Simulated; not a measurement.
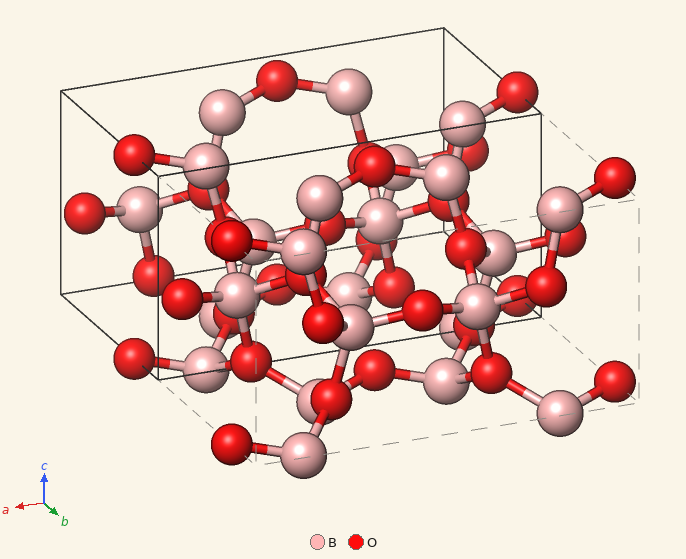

The image is a ball-and-stick drawing of a crystal, viewed from a general direction. One conventional unit cell is drawn solid; the view covers 1×2×1 cells.

What structure is drawn here?

- Formula: B2O3.
- The atoms follow space group Cmc2_1 (No. 36); the Bravais lattice is base-centred orthorhombic.
- With Z = 4, the cell contains 8 B, 12 O.
- Around each B lie four O in a distorted tetrahedral arrangement. O takes two kinds of site: 4a with two B in a bent arrangement; 8b with three B in a trigonal planar arrangement.
- The bonds build a three-dimensional framework.

Origin of the cell: a structure as deposited in the Crystallography Open Database. Relaxation method: DFT LDA, scalar-relativistic, plane waves, PAW.

Cost: the LDA cell relaxation behind this (10 atoms in its input) took 1.9 min (wall time) on 2 threads of Intel Xeon at 2.5 GHz (Skylake/Cascade Lake), with a peak memory of 0.41 GiB. The host was shared, and the program was a development build.
